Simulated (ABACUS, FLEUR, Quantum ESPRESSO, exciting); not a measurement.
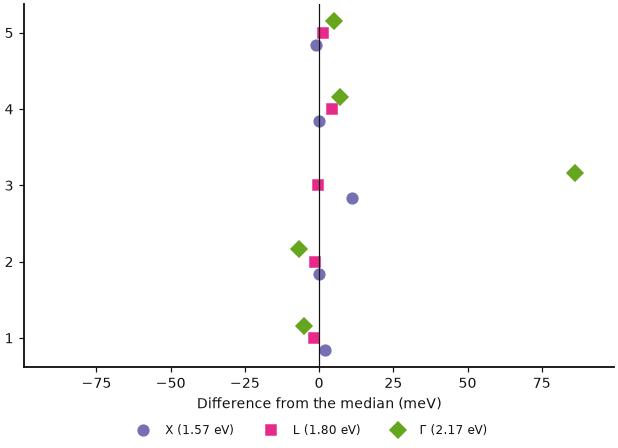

Lowest conduction level at each named k point, counted from the valence-band top at Γ, for zincblende GaP, space group F-43m (No. 216), 2 atoms in the primitive cell; cubic a = 5.377 Å. Five runs by four programs used PBE (no spin polarisation, no spin-orbit coupling) on the same cell and 8×8×8 k mesh. The plot shows each result less the median of the plane-wave and all-electron runs, which the legend gives. The cell is at 6 GPa in Quantum ESPRESSO.

The programs are ABACUS, ABACUS LCAO, FLEUR, Quantum ESPRESSO and exciting. Which number lies farthest out, and which program is it likely to be?

Number 3, off by +86 meV at Γ; it is ABACUS LCAO (local basis). The numbers: 1 exciting; 2 ABACUS; 3 ABACUS LCAO; 4 FLEUR; 5 Quantum ESPRESSO.

The plane-wave and all-electron programs (Quantum ESPRESSO, FLEUR, ABACUS and exciting) agree within 14 meV at these points. ABACUS LCAO departs by up to +86 meV (at Γ).

| program | kind | valence electrons | X (eV) | L (eV) | Γ (eV) |
| --- | --- | --- | --- | --- | --- |
| exciting | all-electron | – | 1.570 | 1.796 | 2.161 |
| ABACUS | plane waves | 18 | 1.568 | 1.796 | 2.159 |
| ABACUS LCAO | local basis | 18 | 1.579 | 1.797 | 2.252 |
| FLEUR | all-electron | – | 1.568 | 1.802 | 2.173 |
| Quantum ESPRESSO | plane waves | 18 | 1.567 | 1.799 | 2.171 |

Settings. all-electron LAPW+lo, shipped species files, valence relativity iora*, Fermi-Dirac smearing of 0.05 eV (exciting). PseudoDojo NC SR 0.4.1 PBE standard, 1102 eV cutoff, Fermi-Dirac smearing of 0.05 eV (ABACUS 3.10.1). PseudoDojo NC SR 0.4.1 PBE standard, TZDP LCAO (the cutoffs set its grid) basis, Fermi-Dirac smearing of 0.05 eV (ABACUS 3.10.1). all-electron, Fermi-Dirac smearing of 0.05 eV (FLEUR MaX-R8.1 (later development tree)). SSSP 1.3 efficiency PBE, 952 eV cutoff, Fermi-Dirac smearing of 0.05 eV (Quantum ESPRESSO 7.5).

Measured GaP has its conduction bottom near X; the order of its valleys hangs on the functional and the volume. LDA, GGA and most meta-GGA functionals understate gaps. ABACUS LCAO: the atomic orbitals were generated for these runs and aren't a published set. ABACUS LCAO: the basis of atomic orbitals isn't converged, which shifts gaps and empty levels.

Wall times with 2 atoms in the input: PBE single point in Quantum ESPRESSO, 36 s on one thread. The hosts were shared with other jobs.
